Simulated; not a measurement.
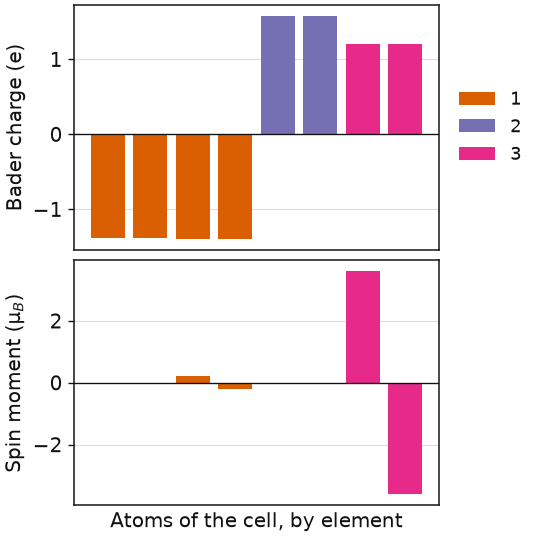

Bader charges of the atoms (positive: electrons lost), with their spin moments below.

System: SrFeO₂, space group P4/mmm (No. 123), 8 atoms in the cell, a database entry, rescaled.

DFT with r2SCAN, PAW plane waves, spin-polarised, 4×5×4 k mesh, 500 eV cutoff.

Question: Which number is which element?

Answer: 1 is O; 2 is Sr; 3 is Fe. The Bader charges are Sr +1.58 e, Fe +1.21 e and O −1.39 e.

Timing: the run behind this (8 atoms in its input) took 2.5 min on one thread (processor not recorded). The program was a development build.
